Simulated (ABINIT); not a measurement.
Phonon calculation of Si (part 2 of 2)

Si (I4₁/amd, 2 atoms in the cell); Kohn-Sham DFT of a periodic cell, LDA, PseudoDojo NC SR LDA v0.4.1 standard, no spin polarisation (ABINIT 10.8.3); cutoff 380.96 eV, 8×8×8 k-mesh, fermi-dirac of 0.05 eV. The structure derives from a Materials Project entry.

Geometry of the input (Å; fractional positions):
```
-2.3714  2.3714  1.3293
2.3714  -2.3714  1.3293
2.3714  2.3714  -1.3293
Si 0.5000  0.5000  0.0000
Si 0.2500  0.7500  0.5000
```

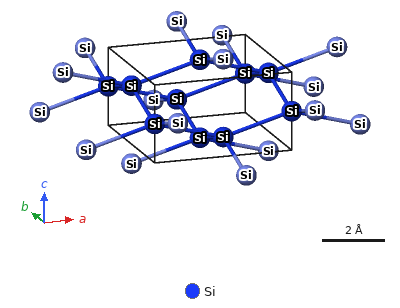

The input geometry (ball-and-stick view of the cell 2 times as large as that of the calculation, set on its symmetry axes, seen slightly off an axis; neighbours outside the cell are drawn fainter). An atom can appear more than once, as a periodic image.

Log, continued
```
 cartesian forces (eV/Angstrom) at end:
    1     -0.00000000000000    -0.00000000000000    -0.00000000000000
    2     -0.00000000000000    -0.00000000000000    -0.00000000000000
 frms,max,avg= 0.0000000E+00 0.0000000E+00   0.000E+00  0.000E+00  0.000E+00 e/A
 length scales=  6.817109320200  6.817109320200  6.817109320200 bohr
              =  3.607458894037  3.607458894037  3.607458894037 angstroms
 Fermi (or HOMO) energy (hartree) =   0.29285   Average Vxc (hartree)=  -0.39902
 Eigenvalues (hartree) for nkpt=  59  k points:
 kpt#   1, nband= 12, wtk=  0.00195, kpt=  0.0000  0.0000  0.0000 (reduced coord)
  -0.21811    0.20220    0.20220    0.22533    0.35053    0.56736    0.62159    0.62306
   0.62306    0.66946    0.68183    0.77094
      occupation numbers for kpt#   1
   2.00000    2.00000    2.00000    2.00000    0.00000    0.00000    0.00000    0.00000
   0.00000    0.00000    0.00000    0.00000
 prteigrs : prtvol=0 or 1, do not print more k-points.

--- !EnergyTerms
iteration_state     : {dtset: 1, }
comment             : Components of total free energy in Hartree
kinetic             :  3.15846502035711E+00
hartree             :  8.90299748488652E-02
xc                  : -3.15149631955923E+00
Ewald energy        : -9.82209177556770E+00
psp_core            :  5.28908586106450E-01
local_psp           : -6.05116315365471E-01
non_local_psp       :  1.29322579946397E+00
internal            : -8.50907502971600E+00
'-kT*entropy'       : -3.41493179916417E-04
total_energy        : -8.50941652289592E+00
total_energy_eV     : -2.31553019732454E+02
band_energy         :  7.18159879358664E-01
...

 Cartesian components of stress tensor (hartree/bohr^3)
  sigma(1 1)=  4.95746241E-05  sigma(3 2)=  0.00000000E+00
  sigma(2 2)=  4.95746241E-05  sigma(3 1)=  0.00000000E+00
  sigma(3 3)=  2.15368051E-06  sigma(2 1)=  0.00000000E+00

-Cartesian components of stress tensor (GPa)         [Pressure= -9.9348E-01 GPa]
- sigma(1 1)=  1.45853580E+00  sigma(3 2)=  0.00000000E+00
- sigma(2 2)=  1.45853580E+00  sigma(3 1)=  0.00000000E+00
- sigma(3 3)=  6.33634683E-02  sigma(2 1)=  0.00000000E+00

================================================================================
== DATASET  2 ==================================================================

--- !DatasetInfo
iteration_state: {dtset: 2, }
dimensions: {natom: 2, nkpt: 260, mband: 12, nsppol: 1, nspinor: 1, nspden: 1, mpw: 516, }
cutoff_energies: {ecut:  14.0, pawecutdg:  -1.0, }
electrons: {nelect:   8.00000000E+00, charge:   0.00000000E+00, occopt:   3.00000000E+00, tsmear:   1.83747000E-03, }
meta: {optdriver: 1, rfphon: 1, }
...

 mkfilename : getwfk/=0, take file _WFK from output of DATASET   1.

 Exchange-correlation functional for the present dataset will be:
  LDA: Perdew-Wang 92 LSD fit to Ceperley-Alder data - ixc=7
  J.P.Perdew and Y.Wang, PRB 45, 13244 (1992)

 Real(R)+Recip(G) space primitive vectors, cartesian coordinates (Bohr,Bohr^-1):
 R(1)= -4.4812442  4.4812442  2.5119475  G(1)=  0.0000000  0.1115762  0.1990487
 R(2)=  4.4812442 -4.4812442  2.5119475  G(2)=  0.1115762  0.0000000  0.1990487
 R(3)=  4.4812442  4.4812442 -2.5119475  G(3)=  0.1115762  0.1115762  0.0000000
 Unit cell volume ucvol=  2.0177520E+02 bohr^3
 Angles (23,13,12)=  9.78034512E+01  9.78034512E+01  1.36756567E+02 degrees
 setup1 : take into account q-point for computing boxcut.

 getcut: wavevector=  0.0000  0.0000  0.0000  ngfft=  24  24  24
         ecut(hartree)=     14.000   => boxcut(ratio)=   2.09330
--------------------------------------------------------------------------------

 ==>  initialize data related to q vector <==

 The list of irreducible perturbations for this q vector is:
    1)    idir= 1    ipert=   1

================================================================================

 The perturbation idir=   2  ipert=   1 is
 symmetric of a previously calculated perturbation.
 So, its SCF calculation is not needed.

 The perturbation idir=   3  ipert=   1 is
 symmetric of a previously calculated perturbation.
 So, its SCF calculation is not needed.

 The perturbation idir=   1  ipert=   2 is
 symmetric of a previously calculated perturbation.
 So, its SCF calculation is not needed.

 The perturbation idir=   2  ipert=   2 is
 symmetric of a previously calculated perturbation.
 So, its SCF calculation is not needed.

 The perturbation idir=   3  ipert=   2 is
 symmetric of a previously calculated perturbation.
 So, its SCF calculation is not needed.

--------------------------------------------------------------------------------
 Perturbation wavevector (in red.coord.)   0.000000  0.000000  0.000000
 Perturbation : displacement of atom   1   along direction   1
 The set of symmetries contains only one element for this perturbation.
 symkpt : not enough symmetry to change the number of k points.

--------------------------------------------------------------------------------

--------------------------------------------------------------------------------

 dfpt_looppert : total number of electrons, from k and k+q
  fully or partially occupied states are    8.000000E+00 and    8.000000E+00.
 Initialisation of the first-order wave-functions :
  ireadwf=   0

--- !BeginCycle
iteration_state: {dtset: 2, }
solver: {iscf: 7, nstep: 80, nline: 4, wfoptalg: 0, }
tolerances: {tolvrs: 1.00E-10, }
...

     iter   2DEtotal(Ha)        deltaE(Ha) residm    vres2
-ETOT  1   2.5355939975288     -7.254E+01 9.115E-01 1.007E+03
 ETOT  2   1.7262179929864     -8.094E-01 4.571E-02 3.079E+01
 ETOT  3   1.6992722601321     -2.695E-02 1.295E-03 6.770E-02
 ETOT  4   1.6992266408374     -4.562E-05 8.149E-05 1.795E-04
 ETOT  5   1.6992265333168     -1.075E-07 5.353E-06 1.496E-06
 ETOT  6   1.6992265324792     -8.376E-10 4.011E-07 1.884E-09
 ETOT  7   1.6992265324783     -9.095E-13 2.859E-08 3.036E-11

 At SCF step    7       vres2   =  3.04E-11 < tolvrs=  1.00E-10 =>converged.
================================================================================

 ----iterations are completed or convergence reached----

 Mean square residual over all n,k,spin=   51.033E-12; max=  28.592E-09

 2DEtotal=    0.1699226532E+01 Ha. Also 2DEtotal=    0.462383094947E+02 eV
    (2DErelax=   -7.3378786642E+01 Ha. 2DEnonrelax=    7.5078013174E+01 Ha)
    (  non-var. 2DEtotal :    1.6992269570E+00 Ha)

================================================================================

 ---- first-order wavefunction calculations are completed ----

 ==> Compute Derivative Database <==

  Dynamical matrix, in cartesian coordinates,
   if specified in the inputs, asr has been imposed
     j1       j2             matrix element
  dir pert dir pert     real part    imaginary part

   1    1   1    1         0.0417794854         0.0000000000
   1    1   1    2        -0.0417794854        -0.0000000000

   2    1   2    1         0.0417794854         0.0000000000
   2    1   2    2        -0.0417794854        -0.0000000000

   3    1   3    1         0.0033629028         0.0000000000
   3    1   3    2        -0.0033629028        -0.0000000000

   1    2   1    1        -0.0417794854         0.0000000000
   1    2   1    2         0.0417794854        -0.0000000000

   2    2   2    1        -0.0417794854         0.0000000000
   2    2   2    2         0.0417794854        -0.0000000000

   3    2   3    1        -0.0033629028         0.0000000000
   3    2   3    2         0.0033629028        -0.0000000000

  Phonon wavevector (reduced coordinates) :  0.00000  0.00000  0.00000
 Phonon energies in Hartree :
   0.000000E+00  0.000000E+00  0.000000E+00  3.624524E-04  1.277543E-03
   1.277543E-03
 Phonon frequencies in cm-1    :
   0.000000E+00  0.000000E+00  0.000000E+00  7.954912E+01  2.803882E+02
   2.803882E+02

== END DATASET(S) ==============================================================
================================================================================

 -outvars: echo values of variables after computation  --------
            acell      6.8171093202E+00  6.8171093202E+00  6.8171093202E+00 Bohr
           etotal1    -8.5094165229E+00
           etotal2     1.6992265325E+00
            fcart1    -0.0000000000E+00 -0.0000000000E+00 -0.0000000000E+00
                      -0.0000000000E+00 -0.0000000000E+00 -0.0000000000E+00
            fcart2     0.0000000000E+00  0.0000000000E+00  0.0000000000E+00
                       0.0000000000E+00  0.0000000000E+00  0.0000000000E+00
            rprim     -6.5735255000E-01  6.5735255000E-01  3.6847693290E-01
                       6.5735255000E-01 -6.5735255000E-01  3.6847693290E-01
                       6.5735255000E-01  6.5735255000E-01 -3.6847693290E-01
           strten1     4.9574624099E-05  4.9574624099E-05  2.1536805122E-06
                       0.0000000000E+00  0.0000000000E+00  0.0000000000E+00
           strten2     0.0000000000E+00  0.0000000000E+00  0.0000000000E+00
                       0.0000000000E+00  0.0000000000E+00  0.0000000000E+00
           xangst     -3.8271464984E-17 -3.8271464984E-17  1.3292653888E+00
                       2.3713723030E+00  2.3500188930E-16  6.6463269442E-01
             xred      5.0000000000E-01  5.0000000000E-01 -1.6138952511E-17
                       2.5000000000E-01  7.5000000000E-01  5.0000000000E-01
 Calculation completed.
```

File anaddb.abo
```
.Version 10.8.3 of ANADDB
================================================================================

 -outvars_anaddb: echo values of input variables ----------------------

 Miscellaneous information :
       eivec         1
         asr         2
      chneut         0
 First list of wavevector (reduced coord.) :
       nph1l         1
       qph1l
                     0.00000000E+00  0.00000000E+00  0.00000000E+00    1.000E+00

================================================================================

 read the DDB information and perform some checks

  ==== Info on the Cryst% object ====
 Real(R)+Recip(G) space primitive vectors, cartesian coordinates (Bohr,Bohr^-1):
 R(1)= -4.4812442  4.4812442  2.5119475  G(1)=  0.0000000  0.1115762  0.1990487
 R(2)=  4.4812442 -4.4812442  2.5119475  G(2)=  0.1115762  0.0000000  0.1990487
 R(3)=  4.4812442  4.4812442 -2.5119475  G(3)=  0.1115762  0.1115762  0.0000000
 Unit cell volume ucvol=  2.0177520E+02 bohr^3
 Angles (23,13,12)=  9.78034512E+01  9.78034512E+01  1.36756567E+02 degrees
 Time-reversal symmetry is present
 Reduced atomic positions [iatom, xred, symbol]:
    1)    0.5000000  0.5000000 -0.0000000  Si
    2)    0.2500000  0.7500000  0.5000000  Si

 DDB file with 3 blocks has been read.

================================================================================

 Treat the first list of vectors

  Phonon wavevector (reduced coordinates) :  0.00000  0.00000  0.00000
 Phonon energies in Hartree :
   0.000000E+00  0.000000E+00  0.000000E+00  3.624524E-04  1.277543E-03
   1.277543E-03
 Phonon frequencies in cm-1    :
   0.000000E+00  0.000000E+00  0.000000E+00  7.954912E+01  2.803882E+02
   2.803882E+02

 Eigendisplacements
 (will be given, for each mode : in cartesian coordinates
   for each atom the real part of the displacement vector,
   then the imaginary part of the displacement vector - absolute values smaller than 1.0d-7 are set to zero)
  Mode number    1   Energy    0.000000E+00
 Attention : low frequency mode.
   (Could be unstable or acoustic mode)
   1  0.00000000E+00  0.00000000E+00 -3.12509966E-03
      0.00000000E+00  0.00000000E+00  0.00000000E+00
   2  0.00000000E+00  0.00000000E+00 -3.12509966E-03
      0.00000000E+00  0.00000000E+00  0.00000000E+00
  Mode number    2   Energy    0.000000E+00
 Attention : low frequency mode.
   (Could be unstable or acoustic mode)
   1  0.00000000E+00  3.12509966E-03  0.00000000E+00
      0.00000000E+00  0.00000000E+00  0.00000000E+00
   2  0.00000000E+00  3.12509966E-03  0.00000000E+00
      0.00000000E+00  0.00000000E+00  0.00000000E+00
  Mode number    3   Energy    0.000000E+00
 Attention : low frequency mode.
   (Could be unstable or acoustic mode)
   1  3.12509966E-03  0.00000000E+00  0.00000000E+00
      0.00000000E+00  0.00000000E+00  0.00000000E+00
   2  3.12509966E-03  0.00000000E+00  0.00000000E+00
      0.00000000E+00  0.00000000E+00  0.00000000E+00
  Mode number    4   Energy    3.624524E-04
   1  0.00000000E+00  0.00000000E+00  3.12509966E-03
      0.00000000E+00  0.00000000E+00  0.00000000E+00
   2  0.00000000E+00  0.00000000E+00 -3.12509966E-03
      0.00000000E+00  0.00000000E+00  0.00000000E+00
  Mode number    5   Energy    1.277543E-03
   1  1.82040441E-07  3.12509965E-03  0.00000000E+00
      0.00000000E+00  0.00000000E+00  0.00000000E+00
   2 -1.82040441E-07 -3.12509965E-03  0.00000000E+00
      0.00000000E+00  0.00000000E+00  0.00000000E+00
  Mode number    6   Energy    1.277543E-03
   1  3.12509965E-03 -1.82040441E-07  0.00000000E+00
      0.00000000E+00  0.00000000E+00  0.00000000E+00
   2 -3.12509965E-03  1.82040441E-07  0.00000000E+00
      0.00000000E+00  0.00000000E+00  0.00000000E+00

 Analysis of degeneracies and characters (maximum tolerance=1.00E-06 a.u.)
 For each vibration mode, or group of modes if degenerate,
 the characters are given for each symmetry operation (see the list in the log file).
 Symmetry characters of vibration mode #   1
       degenerate with vibration modes #   2 to    3
  3.0 -3.0 -1.0  1.0 -1.0  1.0 -1.0  1.0  1.0 -1.0 -1.0  1.0  1.0 -1.0 -1.0  1.0
 Symmetry characters of vibration mode #   4
  1.0  1.0  1.0  1.0  1.0  1.0  1.0  1.0 -1.0 -1.0 -1.0 -1.0 -1.0 -1.0 -1.0 -1.0
 Symmetry characters of vibration mode #   5
        degenerate with vibration mode #   6
  2.0  2.0 -0.0  0.0 -2.0 -2.0  0.0  0.0 -0.0 -0.0  0.0  0.0  0.0  0.0 -0.0 -0.0

================================================================================

 anaddb : the run completed successfully.
```

The LDA phonon run behind this took 34 s (wall time) on one thread of Arm Neoverse V2. The host was shared with other jobs, which can slow a run.
